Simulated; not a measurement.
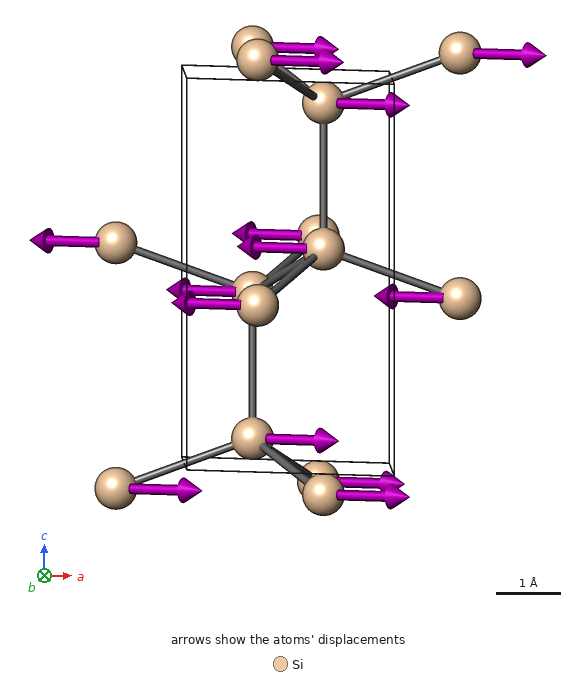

The lowest optical mode of solid Si relaxed at 7 GPa, space group P6₃/mmc (No. 194), at the zone centre. The purple arrows give the relative displacements of the atoms. A ball-and-stick model of the cell of the calculation, seen from a free direction.

Method: DFT LDA, scalar-relativistic, plane waves, PAW. (plane-wave cutoff 420 eV; k-point mesh 12 × 12 × 6; occupations gaussian; smearing width 0.01 eV; target pressure 7 GPa; no spin polarisation)

Frequencies are those without the non-analytic (LO–TO) term.

> Is the structure stable against all modes at this point?

Yes: this softest mode has a real frequency, and so have all others here. That speaks for this wave vector alone: the rest of the zone wasn't checked in this run. This is the E₂u mode (doubly degenerate; one member of the set is drawn) at 76 cm⁻¹, the lowest optical level, silent by symmetry (neither infrared- nor Raman-active). All motion is along a; atoms of one kind move against one another, with no net shift of their sublattice; the Si–Si bond lengths don't change to first order, so for these it is a bending, tilting or sliding motion.

The LDA phonon run behind this took 48 s of wall time on one thread of Arm Neoverse V2, with a peak memory of 0.99 GiB. Launch command: `dft run input.yaml --threads 1 --pin off --max-ram 3072MiB --backend cpu --events-out ev --progress --plain --runs-dir out`. The host was shared, and the program was a development build.
